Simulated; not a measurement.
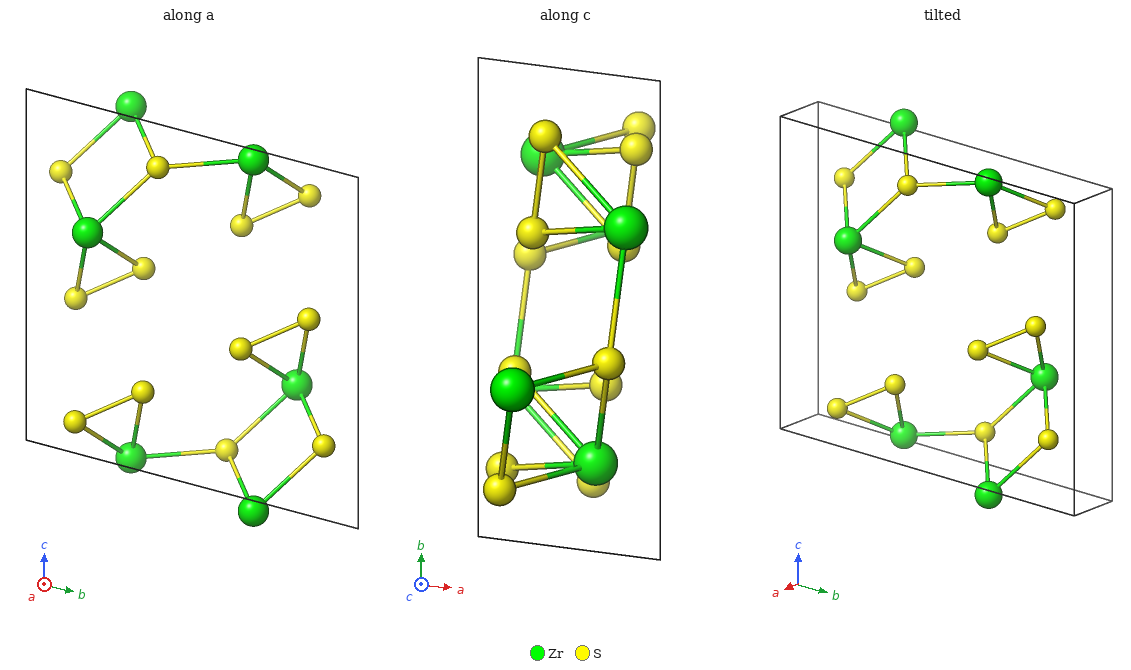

This ball-and-stick model is shown along the a axis, along the c axis and slightly off an axis. The edges of the conventional unit cell are marked. Cell: a = 3.602 Å, b = 9.705 Å, c = 9.851 Å, α = 104.84°, β = 90.00°, γ = 97.10°.

- Its composition is ZrS$_{3}$.
- It is primitive triclinic, space group P-1 (No. 2).
- With Z = 4, the cell contains 4 Zr, 12 S.
- Neighbours within bonding distance: Zr 7 to 8 (mean 7.5) and S 3 to 4 (mean 3.2). Some metal-metal contacts may not be counted.

The model was built from a structure listed in the Materials Project. The cell was then strained or its atoms displaced on purpose. The program was used for an electronic-structure calculation on it.

At this level of theory the run's own cell isn't at rest (force components up to 1.3 eV/Å), so its distances can differ from those at equilibrium, the more so the softer the solid.

Time and hardware: a run of the PBEsol single point behind this (16 atoms in its input) took 22 s (wall time) on 2 threads of Arm Neoverse V2, with a peak memory of 1 GiB. The host was shared, and the program was a development build.
